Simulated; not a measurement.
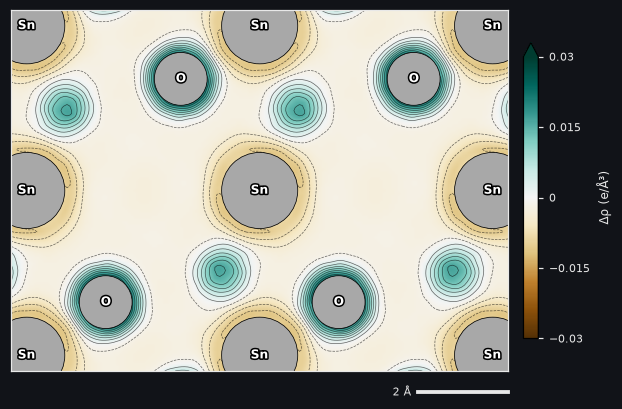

SnO2. Difference of the valence pseudo-densities of two functionals at the same geometry, on the (101) plane of the calculation cell: PBE less LDA.

Space group Pa-3; a cell that goes back to a database of computed crystals (as listed there, or changed since), not necessarily the ambient phase.

Both computed with an electronic-structure code (plane waves, PAW), on the same k-point mesh. Grey discs cover the atomic cores.

Question: Where does the change of functional move the electrons?

Answer: Against LDA, PBE gives less density around Sn (−0.009 e/Å³ on average at 1.0 Å from the nucleus), more density around O (+0.010 e/Å³ on average at 0.7 Å from the nucleus), less density in the space between the atoms (−0.002 e/Å³ on average) and a change of −0.008 e/Å³ at the midpoint of Sn–O.

Wall times with 12 atoms in the input: PBE band structure, 7.4 s; LDA band structure, 7.5 s. They ran on 4 threads of Arm Neoverse V2. The times give a sense of scale, and aren't a controlled comparison. The hosts were shared, so the times are rough. The program was a development build.
